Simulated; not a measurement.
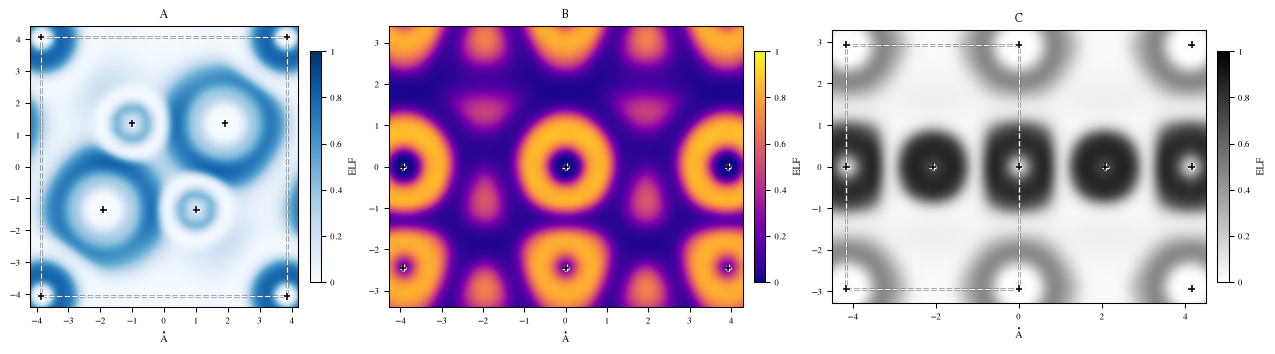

The ELF of 3 systems, each on a plane through atoms (crosses mark nuclei in the plane).

Method: Kohn-Sham DFT of a periodic cell, PBE0, built-in PAW.

System 1: EuMg$_{2}$Sb$_{2}$, the (110) plane of the conventional cell. Space group P-3m1; spin-polarised.

```
CELL_PARAMETERS angstrom
4.69500 0.00000 0.00000
-2.34750 4.06599 0.00000
0.00000 0.00000 7.72400
ATOMIC_POSITIONS crystal
Eu 0.00000 0.00000 0.00000
Sb 0.33333 0.66667 0.25290
Sb 0.66667 0.33333 0.74710
Mg 0.66667 0.33333 0.36920
Mg 0.33333 0.66667 0.63080
```

System 2: La$_{2}$O$_{3}$, the (100) plane of the conventional cell. Space group P-3m1; a cell that goes back to a database of computed crystals (as listed there, or changed since), not necessarily the ambient phase.

```xyz
5
Lattice="3.9308 0.0000 0.0000 -1.9654 3.4042 0.0000 0.0000 0.0000 6.1120" Properties=species:S:1:pos:R:3 pbc="T T T"
La    0.0000    2.2694    1.5050
La    1.9654    1.1347    4.6069
O     0.0000    0.0000    0.0000
O     0.0000    2.2694    3.9476
O     1.9654    1.1347    2.1643
```

System 3: HfPbO$_{3}$, the (110) plane of the conventional cell. Space group Pm-3m; a cell that goes back to a database of computed crystals (as listed there, or changed since), not necessarily the ambient phase; computed pressure about −3 GPa in this cell.

```
Pb Hf O
1.0
     4.15548    0.00000    0.00000
     0.00000    4.15548    0.00000
     0.00000    0.00000    4.15548
Pb Hf O
1 1 3
Direct
  0.00000 0.00000 0.00000
  0.50000 0.50000 0.50000
  0.50000 0.50000 0.00000
  0.50000 0.00000 0.50000
  0.00000 0.50000 0.50000
```

> Match each panel to its system.

Panel A is system 1, EuMg$_{2}$Sb$_{2}$: the plane holds Eu, Sb and Mg. Mg–Sb (2.86 Å): the ELF peaks at about 0.80 in the valence shell of Sb, 1.5 Å from its nucleus, and is about 0.80 at the midpoint. Panel B is system 2, La$_{2}$O$_{3}$: the plane holds La and O. La–O (2.44 Å): the ELF is about 0.25 at the midpoint (an ionic contact with no shared pair). Panel C is system 3, HfPbO$_{3}$: the plane holds Pb, Hf and O. Hf–O (2.08 Å): the ELF peaks at about 0.85 in the valence shell of O, 0.6 Å from its nucleus, and drops to about 0.15 between the two atoms: no shared electron pair shows on this line.

Wall time of the runs with 5 atoms in the input: PBE0 single point, 51 s; PBE0 band structure (2 runs), 54 s to 1.9 min each. They ran on one NVIDIA H100 GPU, with 2 threads of AMD EPYC 7R13 (Zen 3). This isn't a like-for-like benchmark. The hosts were shared with other jobs. The program was a development build.
